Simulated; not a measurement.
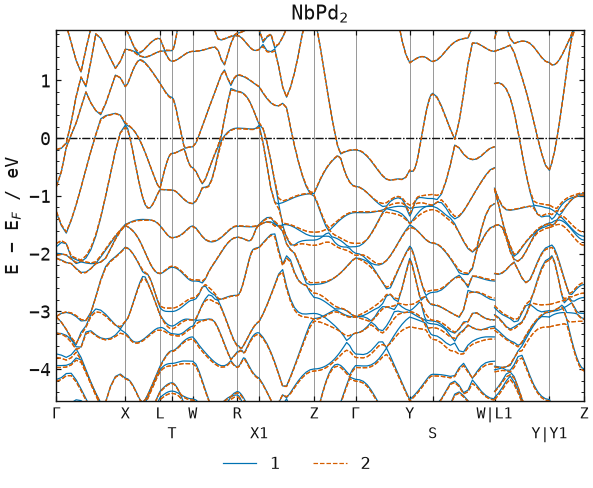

Band structures of NbPd₂, space group Immm, 3 atoms in the primitive cell (a = 4.87 Å, b = 4.87 Å, c = 4.87 Å, α = 146.15°, β = 132.21°, γ = 59.84°), by two methods on the same cell. Each is counted from its own Fermi level.

Which curve is which? The methods: PBEsol, PBEsol+SOC.

Answer. 1 is PBEsol; 2 is PBEsol+SOC. PBEsol gives a metal and PBEsol+SOC gives a metal. Spin-orbit coupling splits levels that are degenerate without it.

Settings. PBEsol: built-in PAW, no spin polarisation, no spin-orbit coupling, 11×11×11 k mesh, 420 eV cutoff, Fermi-Dirac smearing of 0.05 eV. PBEsol+SOC: built-in PAW, spin-orbit coupling, no magnetisation, 11×11×11 k mesh, 420 eV cutoff, Fermi-Dirac smearing of 0.05 eV.

In reduced coordinates of the cell that was run, X is (−0.278, 0.278, 0.278), L is (−0.474, 0.474, 0.083), T is (−0.5, 0.5, 0), W is (−0.75, 0.25, 0.25), R is (−0.5, 0, 0.5), X1 is (−0.722, −0.278, 0.722), Z is (−0.5, −0.5, 0.5), Y is (−0.305, 0.305, −0.305), S is (−0.5, 0, 0), L1 is (−0.526, 0.526, −0.083) and Y1 is (−0.695, −0.305, 0.305). Bands are joined in order of energy. The cell is at −6 GPa in PBEsol+SOC and −6 GPa in PBEsol. The PAW data sets were made with another functional. The cell comes from a database of computed structures, and whether it is the stable form of this composition wasn't checked.

Wall-clock times with 3 atoms in the input: PBEsol band structure, 16 s; PBEsol band structure with spin-orbit coupling, 95 s. They ran on 2 threads of Arm Neoverse V2. Launch command: `dft run input.yaml --threads 2 --pin off --max-ram 5632MiB --backend cpu --events-out ev --progress --plain --runs-dir out`. The times give a sense of scale, and aren't a controlled comparison. The hosts were shared with other jobs. The program was a development build.
